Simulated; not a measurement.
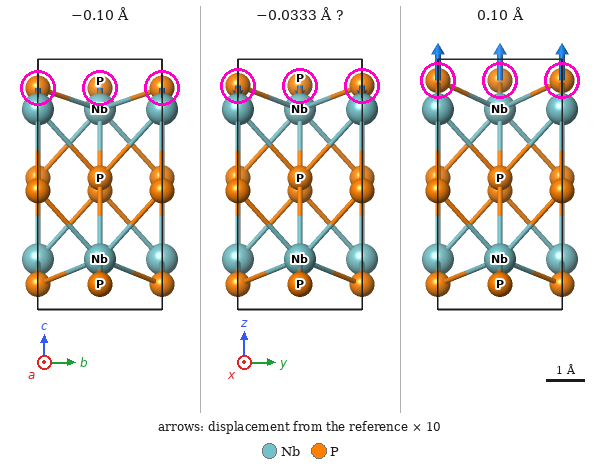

Energy scan for solid NbP2 (C2/m), in which a P atom (one in each cell of 6 atoms) is moved along Cartesian [0 0 1], all else fixed. Style: ball-and-stick. Shown: the conventional cell (2 times the calculation's cell), along the a axis. The ringed atoms are those of the scanned coordinate. Blue arrows: displacements from the reference. Lengths and directions refer to the drawn axes.

Computed with DFT PBE, scalar-relativistic, plane waves, PAW. Set-up: plane-wave cutoff 420 eV; k-point mesh 16 × 16 × 8; occupations gaussian; smearing width 0.15 eV; no spin polarisation. Energies (free energies at the smearing named) are counted from the relaxed crystal.

```tsv
displacement (Å)	energy change (meV/cell)
−0.1000	39.5
−0.0667	18.0
−0.0333	?
0.0000	0.0
0.0667	19.4
0.1000	44.6
```

Question: One row is withheld. What is its energy?

Answer: A straight line between the two neighbours gives 9.0 meV/cell. A cubic through the four nearest rows (−0.1000, −0.0667, 0.0000, 0.0667) gives, with Lagrange weights, (−0.2004)(39.5) + (0.7496)(18.0) + (0.5007)(0.0) + (−0.0500)(19.4) = 4.6 meV/cell. The calculation gives 4.6 meV/cell, so the cubic is right to the digits shown and the straight line 4.4 meV/cell too high, as the curve bends upwards here.

The whole profile:

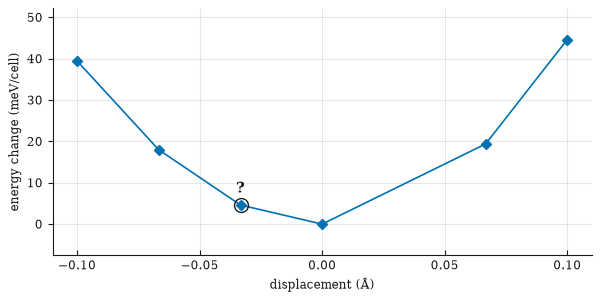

Time and hardware: 6 of the runs behind this (PBE single point; inputs of 6 atoms) needed 46 to 74 s of wall time each (median 54 s), on one thread of Intel Xeon 6975P-C (Granite Rapids). Launch command: `dft run input.yaml --threads 1 --pin off --max-ram 2560MiB --backend cpu --events-out ev --progress --plain --runs-dir out`. The hosts were shared, so the times are rough. The program was a development build.
